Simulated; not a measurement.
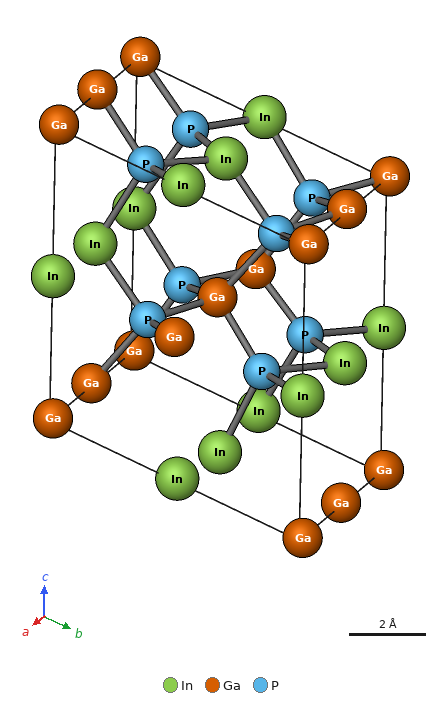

Figure 1. The starting structure (ball-and-stick view of the cell of the calculation, set on other vectors, seen slightly off an axis). An atom can appear more than once, as a periodic image. Near neighbours in the periodic cell (some may lie outside the picture): In has 4 P at 2.38 to 2.77 Å; Ga has 4 P at 2.19 to 2.56 Å; P has 1 Ga at 2.19 to 2.37 Å and 3 In at 2.38 to 2.77 Å; P has 3 Ga at 2.28 to 2.56 Å and 1 In at 2.41 to 2.50 Å.

**Geometry relaxation of InGaP₂ (part 1 of 3)**

The run: geometry relaxation of InGaP₂ (P1, 16 atoms in the cell). Method and program: DFT PBEsol, scalar-relativistic, plane waves, PAW, no spin polarisation.

The structure derives from a Materials Project entry. It belongs to a series of runs on one base structure; here: all atoms moved at random, sigma 0.1 A a component, cell strained at random, sigma 0.06; relaxed back.

What the program printed:
```
Engine: dft, x86_64-unknown-linux-gnu
Pseudopotentials: kind: paw
Pseudopotential: In, paw, valence charge 13, recommended cutoff 420 eV (normal), In.paw
Pseudopotential: Ga, paw, valence charge 13, recommended cutoff 420 eV (normal), Ga.paw
Pseudopotential: P, paw, valence charge 5, recommended cutoff 420 eV (normal), P.paw
Functional definition: PBEsol
  exchange = pbesol_x
  correlation = pbesol_c
Crystal: 16 atoms, lattice volume = 351.399 Å³
Basis set: ecut = 420 eV, 6885 PW (Γ), exchange–correlation on 100×120×120 points (8 copies of the dense FFT grid, shifted against one another)
Bands: 88, of which v1, the nominal top of the filled ones, is band 72 counted from 1 (71 counted from 0)
Symmetry: 1 space group operations
Space group: P1 (ITA 1), of the structure as read, at distance tolerance 7.1e-5 Å
k-points: 76 of 144 (time reversal used)
Non-local potential: In, projectors of the file, l = 0: 2, l = 1: 2, l = 2: 2, l = 3: 2
Non-local potential: Ga, projectors of the file, l = 0: 2, l = 1: 2, l = 2: 3, l = 3: 1
Non-local potential: P, projectors of the file, l = 0: 2, l = 1: 2, l = 2: 2
PAW form: soft (Blöchl's): semilocal exchange-correlation on the pseudo side does not see the compensation charge
PAW frozen core: In, regenerated for the run's functional, and the local potential with it (the file was generated under x = pbe(κ = 0.804, μ = 0.2195149727645171), c = pbe(β = 0.06672455060314922))
PAW frozen core: Ga, regenerated for the run's functional, and the local potential with it (the file was generated under x = pbe(κ = 0.804, μ = 0.2195149727645171), c = pbe(β = 0.06672455060314922))
PAW frozen core: P, regenerated for the run's functional, and the local potential with it (the file was generated under x = pbe(κ = 0.804, μ = 0.2195149727645171), c = pbe(β = 0.06672455060314922))
PAW one-centre angular grid: In, 590 points (default); XC on 64 Gauss nodes
PAW one-centre angular grid: Ga, 590 points (default); XC on 64 Gauss nodes
PAW one-centre angular grid: P, 110 points (default); XC on 64 Gauss nodes
Initial density: superposition of atomic densities (neutral atoms: chi_scale 0, normalization atom), corrected by the library's trained network
Initial wavefunctions: pseudopotential atomic-orbital guess
Functional: x = pbesol(κ = 0.804, μ = 0.12345679012345678), c = pbesol(β = 0.046)
SCF iter   1: F=—  HF=-42996.760419 eV  |F-HF|=—  |Δ(HF+E_count)|=         —  Δρ=4.65e-3  dr2=1.21e-1  ethr=1.77e-3  ⟨swp⟩=8.4  Hψ=29345  notcnv=0  defer=115
preconditioner: auto → Resta (q_TF=auto, 2.351 Å⁻¹)  ε∞=4.1  [insulator: Δε(μ)=0.104 eV  Ē_g=13.449 eV  σ=0.050 eV  W_gap=0.51  n_scr=64 (ndim 8)  ℏωp=23.8 eV  f_vac=0.006  D(μ)=0.34/eV (n_scr^D=0)  ε∞_Penn≈4.1]
SCF iter   2: F=—  HF=-42996.730839 eV  |F-HF|=—  |Δ(HF+E_count)|=   2.96e-2  Δρ=2.00e-3  dr2=2.30e-2  ethr=8.37e-5  ⟨swp⟩=2.2  Hψ=10349  notcnv=0  defer=537
SCF iter   3: F=—  HF=-42996.724832 eV  |F-HF|=—  |Δ(HF+E_count)|=   6.01e-3  Δρ=4.74e-4  dr2=1.32e-3  ethr=1.60e-5  ⟨swp⟩=2.3  Hψ=9841  notcnv=0  defer=537
SCF iter   4: F=—  HF=-42996.724758 eV  |F-HF|=—  |Δ(HF+E_count)|=   7.39e-5  Δρ=2.61e-4  dr2=2.65e-4  ethr=9.19e-7  ⟨swp⟩=2.0  Hψ=11498  notcnv=0  defer=537
SCF iter   5: F=—  HF=-42996.724721 eV  |F-HF|=—  |Δ(HF+E_count)|=   3.67e-5  Δρ=8.13e-5  dr2=3.13e-5  ethr=1.84e-7  ⟨swp⟩=2.0  Hψ=11495  notcnv=0  defer=537
SCF iter   6: F=—  HF=-42996.724736 eV  |F-HF|=—  |Δ(HF+E_count)|=   1.50e-5  Δρ=3.00e-5  dr2=3.53e-6  ethr=2.17e-8  ⟨swp⟩=2.0  Hψ=11645  notcnv=0  defer=561
SCF iter   7: F=—  HF=-42996.724740 eV  |F-HF|=—  |Δ(HF+E_count)|=   3.62e-6  Δρ=5.94e-6  dr2=2.11e-7  ethr=2.45e-9  ⟨swp⟩=2.0  Hψ=8513  notcnv=0  defer=571
SCF iter   8: F=-42996.724740 eV  HF=-42996.724740 eV  |F-HF|=8.96e-9  |Δ(HF+E_count)|=   9.62e-8  Δρ=2.41e-6  dr2=2.50e-8  ethr=6.94e-11  ⟨swp⟩=18.8  Hψ=55052  notcnv=0
SCF 1 converged in 8 iterations: F = -42996.724740 eV  dr2 = 2.50e-8
  greatest PAW one-centre occupation: 0.994 electrons in one spin orbital (limit 2), on the Ga atom at site 6 (counted from 0), in its partial waves of l = 2
relax step   1: F+E_penalty+E_count = -42996.72474006 eV  Δ(F+E_penalty+E_count) = +0.000e0 eV  max|allowed force component| = 2.215e0 eV/Å  Δτ_max = 0.0000 Å  P = +3.055 GPa  Ω = 351.399 Å³  (8 SCF iters, dr2 threshold 1.00e-7 eV, accepted)
Crystal: 16 atoms, lattice volume = 357.254 Å³
Basis set: ecut = 420 eV, 6983 PW (Γ), exchange–correlation on 100×120×120 points (8 copies of the dense FFT grid, shifted against one another)
Initial density: handed on by an earlier stage of this run
Initial wavefunctions: those handed on with the density
iter 1 solved again at ethr=1.52e-4 eV; its pass at ethr=3.10e-3 eV (dr2=2.19e-1 eV) is discarded
SCF iter   1: F=—  HF=-42998.765386 eV  |F-HF|=—  |Δ(HF+E_count)|=         —  Δρ=8.70e-3  dr2=2.21e-1  ethr=1.52e-4  ⟨swp⟩=3.2  Hψ=43999  notcnv=0  defer=4
preconditioner: auto → Resta (q_TF=auto, 2.345 Å⁻¹)  ε∞=4.0  [insulator: Δε(μ)=0.372 eV  Ē_g=13.533 eV  σ=0.050 eV  W_gap=1.00  n_scr=64 (ndim 8)  ℏωp=23.6 eV  f_vac=0.005  D(μ)=0.00/eV (n_scr^D=0)  ε∞_Penn≈4.0]
SCF iter   2: F=—  HF=-42998.716538 eV  |F-HF|=—  |Δ(HF+E_count)|=   4.88e-2  Δρ=4.32e-3  dr2=5.24e-2  ethr=1.52e-4  ⟨swp⟩=3.0  Hψ=12001  notcnv=0
SCF iter   3: F=—  HF=-42998.704952 eV  |F-HF|=—  |Δ(HF+E_count)|=   1.16e-2  Δρ=9.64e-4  dr2=3.69e-3  ethr=3.64e-5  ⟨swp⟩=2.8  Hψ=13408  notcnv=0
SCF iter   4: F=—  HF=-42998.704081 eV  |F-HF|=—  |Δ(HF+E_count)|=   8.71e-4  Δρ=4.54e-4  dr2=7.00e-4  ethr=2.56e-6  ⟨swp⟩=2.0  Hψ=12200  notcnv=0
SCF iter   5: F=—  HF=-42998.703694 eV  |F-HF|=—  |Δ(HF+E_count)|=   3.87e-4  Δρ=1.48e-4  dr2=9.07e-5  ethr=4.86e-7  ⟨swp⟩=2.0  Hψ=12101  notcnv=0
SCF iter   6: F=—  HF=-42998.703719 eV  |F-HF|=—  |Δ(HF+E_count)|=   2.56e-5  Δρ=3.73e-5  dr2=6.17e-6  ethr=6.30e-8  ⟨swp⟩=2.0  Hψ=12173  notcnv=0
SCF iter   7: F=-42998.703723 eV  HF=-42998.703722 eV  |F-HF|=4.01e-9  |Δ(HF+E_count)|=   3.13e-6  Δρ=1.12e-5  dr2=5.40e-7  ethr=1.11e-9  ⟨swp⟩=17.9  Hψ=74094  notcnv=0
SCF 2 converged in 7 iterations: F = -42998.703723 eV  dr2 = 5.40e-7
  greatest PAW one-centre occupation: 0.994 electrons in one spin orbital (limit 2), on the Ga atom at site 7 (counted from 0), in its partial waves of l = 2
relax step   2: F+E_penalty+E_count = -42998.70372250 eV  Δ(F+E_penalty+E_count) = -1.979e0 eV  max|allowed force component| = 7.174e-1 eV/Å  Δτ_max = 0.1577 Å  P = +1.183 GPa  Ω = 357.254 Å³  energy of the carried Pulay correction = -1.491e-3 eV  (7 SCF iters, dr2 threshold 1.60e-6 eV, accepted)
Crystal: 16 atoms, lattice volume = 362.501 Å³
Basis set: ecut = 420 eV, 7085 PW (Γ), exchange–correlation on 100×120×120 points (8 copies of the dense FFT grid, shifted against one another)
iter 1 solved again at ethr=5.24e-5 eV; its pass at ethr=3.10e-3 eV (dr2=7.55e-2 eV) is discarded
SCF iter   1: F=—  HF=-42999.100887 eV  |F-HF|=—  |Δ(HF+E_count)|=         —  Δρ=5.92e-3  dr2=7.57e-2  ethr=5.24e-5  ⟨swp⟩=3.1  Hψ=46681  notcnv=0  defer=3
preconditioner: auto → Resta (q_TF=auto, 2.339 Å⁻¹)  ε∞=4.0  [insulator: Δε(μ)=0.641 eV  Ē_g=13.500 eV  σ=0.050 eV  W_gap=1.00  n_scr=64 (ndim 8)  ℏωp=23.4 eV  f_vac=0.008  D(μ)=0.00/eV (n_scr^D=0)  ε∞_Penn≈4.0]
SCF iter   2: F=—  HF=-42999.088259 eV  |F-HF|=—  |Δ(HF+E_count)|=   1.26e-2  Δρ=3.22e-3  dr2=2.48e-2  ethr=5.24e-5  ⟨swp⟩=1.1  Hψ=6706  notcnv=0  defer=2
SCF iter   3: F=—  HF=-42999.085384 eV  |F-HF|=—  |Δ(HF+E_count)|=   2.87e-3  Δρ=4.71e-4  dr2=8.92e-4  ethr=1.72e-5  ⟨swp⟩=2.1  Hψ=12573  notcnv=0  defer=4
SCF iter   4: F=—  HF=-42999.085266 eV  |F-HF|=—  |Δ(HF+E_count)|=   1.18e-4  Δρ=2.72e-4  dr2=2.00e-4  ethr=6.19e-7  ⟨swp⟩=3.0  Hψ=13370  notcnv=0  defer=4
SCF iter   5: F=—  HF=-42999.085131 eV  |F-HF|=—  |Δ(HF+E_count)|=   1.35e-4  Δρ=8.54e-5  dr2=3.46e-5  ethr=1.39e-7  ⟨swp⟩=3.0  Hψ=13527  notcnv=0  defer=4
SCF iter   6: F=—  HF=-42999.085124 eV  |F-HF|=—  |Δ(HF+E_count)|=   7.39e-6  Δρ=3.26e-5  dr2=3.62e-6  ethr=2.40e-8  ⟨swp⟩=2.0  Hψ=12137  notcnv=0  defer=4
SCF iter   7: F=-42999.085125 eV  HF=-42999.085125 eV  |F-HF|=2.55e-8  |Δ(HF+E_count)|=   1.42e-6  Δρ=7.10e-6  dr2=2.92e-7  ethr=1.11e-9  ⟨swp⟩=17.3  Hψ=75254  notcnv=0
SCF 3 converged in 7 iterations: F = -42999.085125 eV  dr2 = 2.92e-7
  Residual-converged pass: ⟨swp⟩=1.1  Hψ=7003  notcnv=0  max |occ|·‖R‖ = 7.1e-9 eV (tolerance 1.0e-8 eV)  dr2=2.92e-7  dr2_onsite=5.03e-8  max |Δocc| = 1.0e-31
relax step   3: F+E_penalty+E_count = -42999.08512502 eV  Δ(F+E_penalty+E_count) = -3.814e-1 eV  max|allowed force component| = 1.713e-1 eV/Å  Δτ_max = 0.0867 Å  P = +0.135 GPa  Ω = 362.501 Å³  energy of the carried Pulay correction = -2.807e-3 eV  (7 SCF iters, dr2 threshold 1.60e-6 eV, accepted)
Crystal: 16 atoms, lattice volume = 363.259 Å³
Basis set: ecut = 420 eV, 7135 PW (Γ), exchange–correlation on 100×120×120 points (8 copies of the dense FFT grid, shifted against one another)
iter 1 solved again at ethr=6.27e-6 eV; its pass at ethr=3.10e-3 eV (dr2=9.03e-3 eV) is discarded
SCF iter   1: F=—  HF=-42999.104723 eV  |F-HF|=—  |Δ(HF+E_count)|=         —  Δρ=2.37e-3  dr2=8.95e-3  ethr=6.27e-6  ⟨swp⟩=3.2  Hψ=38959  notcnv=0  defer=9
preconditioner: auto → Resta (q_TF=auto, 2.338 Å⁻¹)  ε∞=4.0  [insulator: Δε(μ)=0.653 eV  Ē_g=13.488 eV  σ=0.050 eV  W_gap=1.00  n_scr=64 (ndim 8)  ℏωp=23.4 eV  f_vac=0.007  D(μ)=0.00/eV (n_scr^D=0)  ε∞_Penn≈4.0]
SCF iter   2: F=—  HF=-42999.103203 eV  |F-HF|=—  |Δ(HF+E_count)|=   1.52e-3  Δρ=1.27e-3  dr2=2.77e-3  ethr=6.21e-6  ⟨swp⟩=1.1  Hψ=6697  notcnv=0  defer=1
SCF iter   3: F=—  HF=-42999.102968 eV  |F-HF|=—  |Δ(HF+E_count)|=   2.35e-4  Δρ=1.85e-4  dr2=1.43e-4  ethr=1.92e-6  ⟨swp⟩=2.0  Hψ=10640  notcnv=0
SCF iter   4: F=—  HF=-42999.102976 eV  |F-HF|=—  |Δ(HF+E_count)|=   8.26e-6  Δρ=1.40e-4  dr2=6.56e-5  ethr=9.94e-8  ⟨swp⟩=3.0  Hψ=17631  notcnv=0
SCF iter   5: F=—  HF=-42999.102937 eV  |F-HF|=—  |Δ(HF+E_count)|=   3.94e-5  Δρ=5.56e-5  dr2=1.22e-5  ethr=4.56e-8  ⟨swp⟩=2.5  Hψ=13970  notcnv=0
SCF iter   6: F=-42999.102933 eV  HF=-42999.102933 eV  |F-HF|=7.42e-8  |Δ(HF+E_count)|=   4.43e-6  Δρ=9.33e-6  dr2=2.60e-7  ethr=1.11e-9  ⟨swp⟩=15.0  Hψ=72024  notcnv=0
SCF 4 converged in 6 iterations: F = -42999.102933 eV  dr2 = 2.60e-7
relax step   4: F+E_penalty+E_count = -42999.10293261 eV  Δ(F+E_penalty+E_count) = -1.781e-2 eV  max|allowed force component| = 1.011e-2 eV/Å  Δτ_max = 0.0409 Å  P = -0.004 GPa  Ω = 363.259 Å³  energy of the carried Pulay correction = -2.996e-3 eV  (6 SCF iters, dr2 threshold 1.60e-6 eV, accepted)
Crystal: 16 atoms, lattice volume = 363.243 Å³
iter 1 solved again at ethr=4.13e-8 eV; its pass at ethr=3.10e-3 eV (dr2=5.95e-5 eV) is discarded
SCF iter   1: F=—  HF=-42999.103025 eV  |F-HF|=—  |Δ(HF+E_count)|=         —  Δρ=1.94e-4  dr2=6.26e-5  ethr=4.13e-8  ⟨swp⟩=3.8  Hψ=32957  notcnv=0
preconditioner: auto → Resta (q_TF=auto, 2.338 Å⁻¹)  ε∞=4.0  [insulator: Δε(μ)=0.655 eV  Ē_g=13.487 eV  σ=0.050 eV  W_gap=1.00  n_scr=64 (ndim 8)  ℏωp=23.4 eV  f_vac=0.007  D(μ)=0.00/eV (n_scr^D=0)  ε∞_Penn≈4.0]
SCF iter   2: F=—  HF=-42999.103014 eV  |F-HF|=—  |Δ(HF+E_count)|=   1.13e-5  Δρ=1.04e-4  dr2=1.91e-5  ethr=4.13e-8  ⟨swp⟩=1.0  Hψ=6688  notcnv=0
SCF iter   3: F=—  HF=-42999.103016 eV  |F-HF|=—  |Δ(HF+E_count)|=   2.12e-6  Δρ=9.65e-6  dr2=3.27e-7  ethr=1.33e-8  ⟨swp⟩=2.7  Hψ=12195  notcnv=0
SCF iter   4: F=—  HF=-42999.103020 eV  |F-HF|=—  |Δ(HF+E_count)|=   3.78e-6  Δρ=6.30e-6  dr2=1.03e-7  ethr=2.27e-10  ⟨swp⟩=3.0  Hψ=13793  notcnv=0
SCF iter   5: F=—  HF=-42999.103019 eV  |F-HF|=—  |Δ(HF+E_count)|=   8.22e-8  Δρ=1.45e-6  dr2=6.78e-9  ethr=7.14e-11  ⟨swp⟩=3.0  Hψ=13655  notcnv=0
SCF iter   6: F=-42999.103019 eV  HF=-42999.103019 eV  |F-HF|=0.00e0  |Δ(HF+E_count)|=   4.07e-9  Δρ=5.28e-7  dr2=1.10e-9  ethr=4.44e-12  ⟨swp⟩=13.5  Hψ=52744  notcnv=0
SCF 5 converged in 6 iterations: F = -42999.103019 eV  dr2 = 1.10e-9
relax step   5: F+E_penalty+E_count = -42999.10301948 eV  Δ(F+E_penalty+E_count) = -8.687e-5 eV  max|allowed force component| = 8.271e-4 eV/Å  Δτ_max = 0.0040 Å  P = -0.001 GPa  Ω = 363.243 Å³  energy of the carried Pulay correction = -2.992e-3 eV  (6 SCF iters, dr2 threshold 6.39e-9 eV, accepted)
Basis set: ecut = 420 eV, 7135 PW (Γ), exchange–correlation on 108×108×108 points (8 copies of the dense FFT grid, shifted against one another)
Initial wavefunctions: pseudopotential atomic-orbital guess (no wavefunctions were taken with the density)
iter 1 solved again at ethr=4.87e-7 eV; its pass at ethr=3.10e-3 eV (dr2=7.02e-4 eV) is discarded
SCF iter   1: F=—  HF=-42999.105653 eV  |F-HF|=—  |Δ(HF+E_count)|=         —  Δρ=6.60e-4  dr2=4.49e-5  ethr=4.87e-7  ⟨swp⟩=4.1  Hψ=50320  notcnv=0
preconditioner: auto → Resta (q_TF=auto, 2.338 Å⁻¹)  ε∞=4.0  [insulator: Δε(μ)=0.655 eV  Ē_g=13.488 eV  σ=0.050 eV  W_gap=1.00  n_scr=64 (ndim 8)  ℏωp=23.4 eV  f_vac=0.007  D(μ)=0.00/eV (n_scr^D=0)  ε∞_Penn≈4.0]
SCF iter   2: F=—  HF=-42999.112590 eV  |F-HF|=—  |Δ(HF+E_count)|=   6.94e-3  Δρ=3.35e-4  dr2=1.15e-5  ethr=3.12e-8  ⟨swp⟩=2.9  Hψ=13526  notcnv=0
SCF iter   3: F=—  HF=-42999.114792 eV  |F-HF|=—  |Δ(HF+E_count)|=   2.20e-3  Δρ=4.15e-5  dr2=5.22e-7  ethr=7.99e-9  ⟨swp⟩=2.0  Hψ=12043  notcnv=0
SCF iter   4: F=—  HF=-42999.114822 eV  |F-HF|=—  |Δ(HF+E_count)|=   2.99e-5  Δρ=4.77e-6  dr2=5.21e-8  ethr=3.63e-10  ⟨swp⟩=2.0  Hψ=12175  notcnv=0
SCF iter   5: F=—  HF=-42999.114822 eV  |F-HF|=—  |Δ(HF+E_count)|=   1.79e-7  Δρ=1.39e-6  dr2=1.02e-8  ethr=3.61e-11  ⟨swp⟩=2.0  Hψ=12233  notcnv=0
SCF iter   6: F=—  HF=-42999.114822 eV  |F-HF|=—  |Δ(HF+E_count)|=   8.09e-9  Δρ=4.72e-7  dr2=1.48e-9  ethr=7.09e-12  ⟨swp⟩=2.0  Hψ=9180  notcnv=0
SCF iter   7: F=-42999.114822 eV  HF=-42999.114822 eV  |F-HF|=7.28e-11  |Δ(HF+E_count)|=   1.40e-9  Δρ=1.40e-7  dr2=1.33e-10  ethr=1.00e-12  ⟨swp⟩=10.0  Hψ=37474  notcnv=0
SCF 6 converged in 7 iterations: F = -42999.114822 eV  dr2 = 1.33e-10
  greatest PAW one-centre occupation: 0.994 electrons in one spin orbital (limit 2), on the Ga atom at site 5 (counted from 0), in its partial waves of l = 2
```

The PBEsol cell relaxation behind this (16 atoms in its input) needed 8.5 min on 2 threads of AMD EPYC 9R45 (Zen 5), with a peak memory of 1.9 GiB. The command was `dft run input.yaml --threads 2 --pin off --max-ram 5120MiB --backend cpu --events-out ev --progress --plain --runs-dir out`. The host was shared, so the time is rough. The program was a development build.
